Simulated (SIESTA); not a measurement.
# A series of single points on TiCo

System: TiCo (2 atoms in the cell).
Method: Kohn-Sham DFT of a periodic cell, PBE, PseudoDojo 0.4 standard, converted to PSML, spin-polarised (SIESTA 5.4.2).

The 7 runs differ only in the geometry, by an even scaling of the cell at fixed fractional positions. The structure derives from a Materials Project entry.

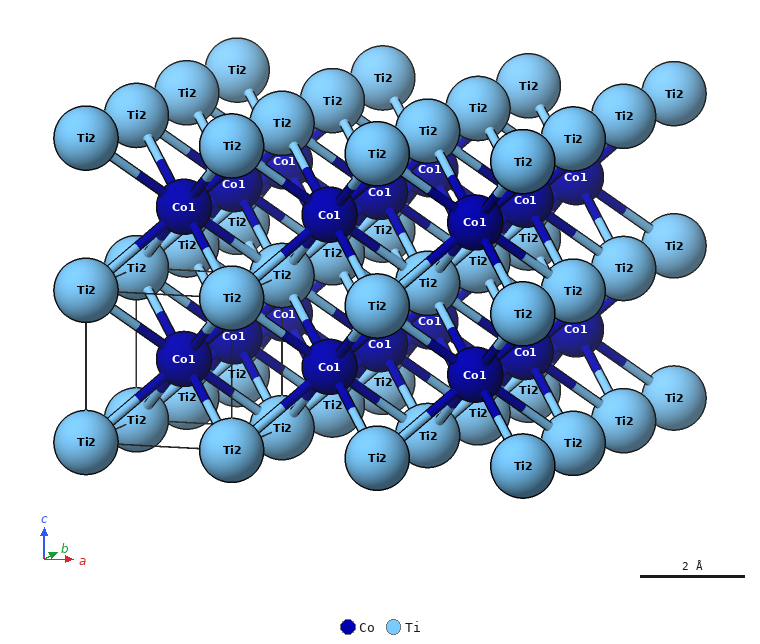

Figure 1. The structure of run 4 (ball-and-stick view of the cell of the calculation, repeated 3 × 3 × 2, seen slightly off an axis; atoms are numbered from 1 in the order of the input). An atom can appear more than once, as a periodic image.

**Input of run 4**
```
SystemName                      TiCo
SystemLabel                     TiCo
NumberOfSpecies                 2
NumberOfAtoms                   2
%block ChemicalSpeciesLabel
  1  27 Co
  2  22 Ti
%endblock ChemicalSpeciesLabel

LatticeConstant                 1.0 Ang
%block LatticeVectors
     2.9861109900     0.0000000000     0.0000000000
     0.0000000000     2.9861109900     0.0000000000
     0.0000000000     0.0000000000     2.9861109900
%endblock LatticeVectors
AtomicCoordinatesFormat         Fractional
%block AtomicCoordinatesAndAtomicSpecies
     0.5000000000     0.5000000000     0.5000000000  1  Co
     0.0000000000     0.0000000000     0.0000000000  2  Ti
%endblock AtomicCoordinatesAndAtomicSpecies

%block kgrid.MonkhorstPack
    9   0   0  0.0
    0   9   0  0.0
    0   0   9  0.0
%endblock kgrid.MonkhorstPack
XC.Functional                   GGA
XC.Authors                      PBE
PAO.BasisSize                   DZP
PAO.EnergyShift                 0.003 Ry
Mesh.Cutoff                     800 Ry
Spin                            polarized
%block DM.InitSpin
    1   2.000
    2   1.000
%endblock DM.InitSpin
OccupationFunction              FD
ElectronicTemperature           0.05 eV
MaxSCFIterations                200
SCF.MustConverge                false
SCF.Mixer.Method                Pulay
SCF.Mixer.Weight                0.1
SCF.Mixer.History               10
SCF.DM.Tolerance                5.0e-05
SCF.H.Tolerance                 1.0e-03 eV
WriteForces                     true
Charge.Mulliken                 end
Charge.Hirshfeld                end
Charge.Voronoi                  end
SaveRho                         true
SaveElectrostaticPotential      true
%block PAO.Basis
  Co 5
  n=3 0 2
    2.527 0.000
  n=4 0 2
    7.356 0.000
  n=3 1 2
    2.822 0.000
  n=4 1 1
    7.356
  n=3 2 2
    4.649 0.000
  Ti 5
  n=3 0 2
    3.144 0.000
  n=4 0 2
    8.756 0.000
  n=3 1 2
    3.568 0.000
  n=4 1 1
    8.756
  n=3 2 2
    6.267 0.000
%endblock PAO.Basis
```

Command:
```bash
siesta < TiCo.fdf > TiCo.out 2>&1
```

Run 5 has the same physical settings and fractional positions; its lattice vectors (Å) are:
```
   3.005887    0.000000    0.000000
   0.000000    3.005887    0.000000
   0.000000    0.000000    3.005887
```

**Results, with one run withheld**

| run | volume per atom (Å³) | free energy per atom, from the lowest run given (meV) | pressure (GPa) |
| --- | --- | --- | --- |
| 1 | 12.515 | 18.61 | 10.09 |
| 2 | 12.781 | 5.76 | 5.44 |
| 3 | 13.047 | 0.01 | 1.59 |
| 4 | 13.313 | 0.00 | −1.50 |
| 5 | 13.580 | ? | ? |
| 6 | 13.846 | 15.49 | −7.68 |
| 7 | 14.112 | 30.28 | −10.02 |

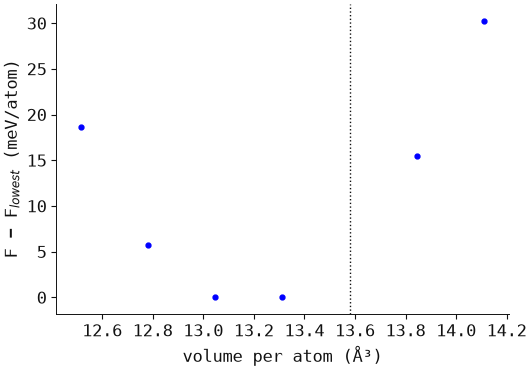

Figure 2. Free energy per atom of the runs given; the dotted line marks run 5.

Estimate the energy of run 5 from the others.

A cubic polynomial in V^(−2/3) (the Birch–Murnaghan form), fitted to the 6 runs given, misses them by at most 0.15 meV per atom. With x = V^(−2/3) − 0.17860 Å⁻², it reads F = −0.5878 − 616.14 x + 4.874e+05 x² + 2.9099e+05 x³ (meV per atom). At run 5 it gives 5.34 meV per atom, and the run itself gives 5.13. The slope of the fit gives a pressure −dF/dV of −4.77 GPa there, and the run prints −4.69 GPa. The two needn't agree exactly: the fit is approximate, and the printed stress carries an error of its own. The fit has its minimum at 13.179 Å³ per atom, where V d²F/dV² gives 169 GPa: the bulk modulus at this level, since symmetry fixes the shape and the positions.

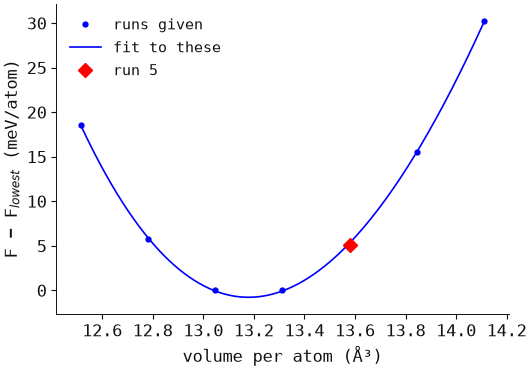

Figure 3. The fit and the withheld run.

**Some lines of the output (run 5)**
```
[...]
outcell: Cell volume (Ang**3)        :     27.1593
stepf: Fermi-Dirac step function
siesta: Etot    =     -5773.864117
siesta: FreeEng =     -5773.883378
        iscf     Eharris(eV)        E_KS(eV)     FreeEng(eV)     dDmax    Ef(eV) dHmax(eV)
siesta: E_KS(eV) =            -5779.6833
siesta: E_KS - E_eggbox =     -5779.6833
siesta: Etot    =     -5779.683300
siesta: FreeEng =     -5779.701096
siesta:         Fermi =      -6.510959
siesta: Cell volume =         27.159265 Ang**3
    Orbital volume contribution        =           2.365723 eV
```

Notes: Points of doubt noted for this run: mulliken charges mean little with such far-reaching orbitals. With a small basis of atomic orbitals these values can differ much from converged plane-wave results.

Time and hardware: 7 timed runs behind this (PBE single point; inputs of 2 atoms) took 2.8 to 4 min of wall time each (median 3.1 min), on one thread of Arm Neoverse V2. The hosts were shared with other jobs, which can slow a run.
